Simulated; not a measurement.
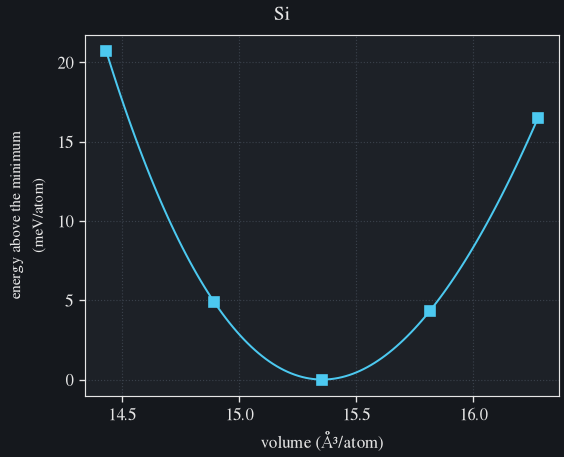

The picture above shows the energy above the minimum against volume for Si, space group I4_1/amd (No. 141).

Starting cell:
```xyz
2
Lattice="-2.4092 2.4092 1.3227 2.4092 -2.4092 1.3227 2.4092 2.4092 -1.3227" Properties=species:S:1:pos:R:3 pbc="T T T"
Si    2.4092    0.0000    0.6613
Si    0.0000    0.0000    1.3227
```

Method: third-order Birch-Murnaghan fit to density functional energies at scaled volumes of the given relaxed cell, shape and atoms relaxed at each volume (as far as symmetry leaves them free); energies count from the fitted minimum; plane waves with PAW datasets, Γ-centred k mesh. Level: PBE, no spin polarisation.

wave cutoff 420 eV; k mesh 18×18×18; occupations Gaussian; smearing width 0.1 eV.

From this curve and the settings, what does the calculation give for the pressure at the same points?

The pressure falls from 7.61 GPa at volume 14.433 Å³/atom to −5.43 GPa at 16.276 Å³/atom, and changes sign near 15.36 Å³/atom.

| volume (Å³/atom) | pressure (GPa) |
| --- | --- |
| 14.433 | 7.61 |
| 14.894 | 3.49 |
| 15.355 | 0.00 |
| 15.815 | −2.94 |
| 16.276 | −5.43 |

Wall-clock times with 2 atoms in the input, where recorded: PBE cell relaxation, 17 s on 2 threads of Intel Xeon at 2.6 GHz (Ice Lake); PBE fixed-volume relaxation (4 runs), 32 to 37 s each on one thread (processor not recorded). Each time covers all that its run computed. Some hosts were shared, so the times are rough. The program was a development build.
